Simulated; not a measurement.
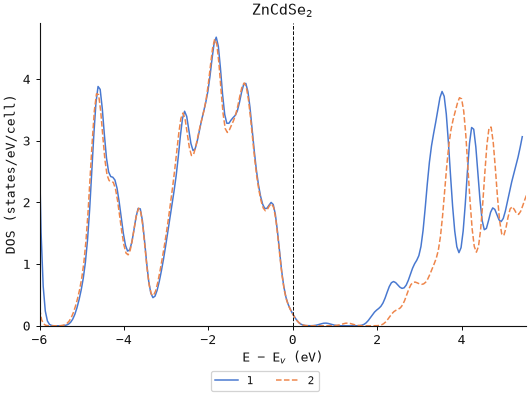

Total densities of states of ZnCdSe₂, space group Pmm2 (No. 25), 4 atoms in the cell, uniaxial (y) strain −2.0%, by two methods on the same cell. The curves are built from the levels of the k mesh with Gaussians 0.3 eV wide, which also blur the band edges. Each is counted from its own valence-band top.

### Which curve is which? The methods: PBE, r2SCAN.

1 is PBE; 2 is r2SCAN. PBE gives a gap of 0.77 eV and r2SCAN gives a gap of 1.29 eV.

Settings. PBE: DFT, PBE, plane waves, PAW, no spin polarisation, 6×6×4 k mesh, 420 eV cutoff, Fermi-Dirac smearing of 0.02 eV. r2SCAN: DFT, r2SCAN, plane waves, PAW, no spin polarisation, 6×6×4 k mesh, 500 eV cutoff.

Run times: of two timed runs behind this (inputs of 4 atoms), the shorter needed 10 s of wall time and the longer 26 s, on 4 threads of Intel Xeon at 2.5 GHz (Skylake/Cascade Lake). The hosts were shared with other jobs. The program was a development build.
